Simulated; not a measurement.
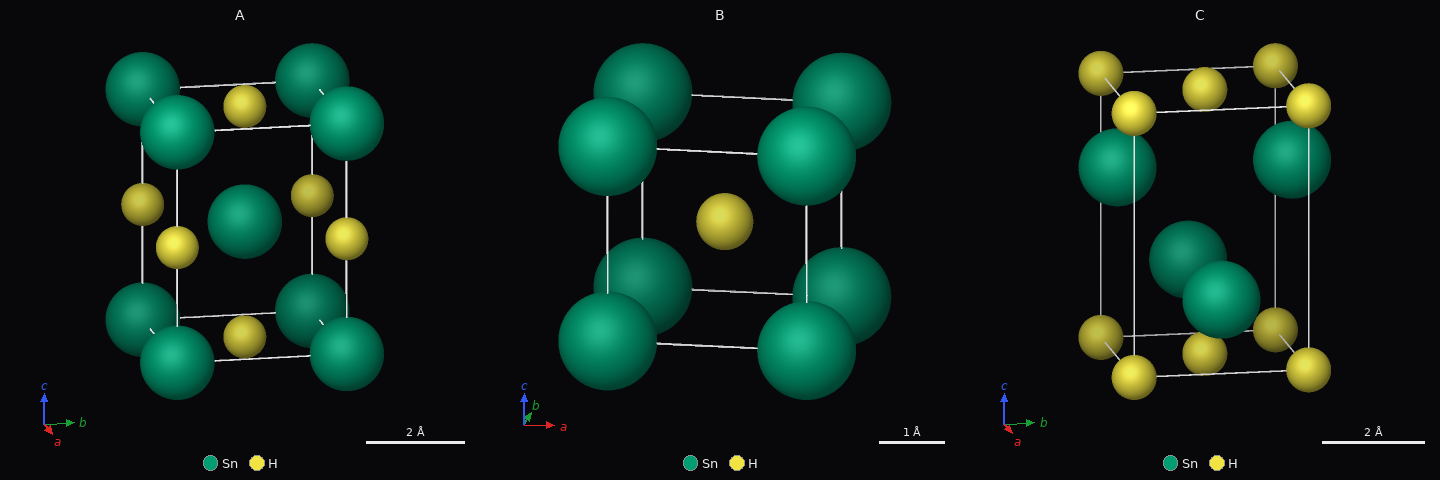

Three structures of SnH, each relaxed to rest (conventional cells in solid outline, small ones repeated, each panel with its own scale). Method: DFT PBE, scalar-relativistic, plane waves, PAW, without spin polarisation.

Question: What are the structures shown?

Answer: A: 4 atoms a cell on a body-centred tetragonal lattice, I4/mmm; B: caesium chloride (CsCl, B2) type, Pm-3m; C: 4 atoms a cell on a primitive tetragonal lattice, P4/nmm.

Question: Which of these is lowest in energy, and how far above it do the others lie?

Answer: C, then A (+93 meV/atom) and B (+204 meV/atom), energies at zero smearing.

Question: Collect the results in a table.

Answer:
| panel | structure | E − E(lowest) (meV/atom) | volume (Å³/atom) | gap (eV) |
| --- | --- | --- | --- | --- |
| C | P4/nmm | 0 | 16.2 | metal |
| A | I4/mmm | 93 | 15.6 | metal |
| B | Pm-3m | 204 | 15.4 | metal |

Some of these may be structure types tried for this composition rather than known phases, and the most stable form need not be among them. Gaps are taken on the k-mesh, the band path or extra points of each run.

Cost: 3 timed runs behind this (PBE cell relaxation; inputs of 2 to 4 atoms) took 10 to 71 s of wall time each, on 1 to 2 threads of Arm Neoverse V1 or Intel Xeon 6975P-C (Granite Rapids). The hosts were shared with other jobs. The program was a development build.
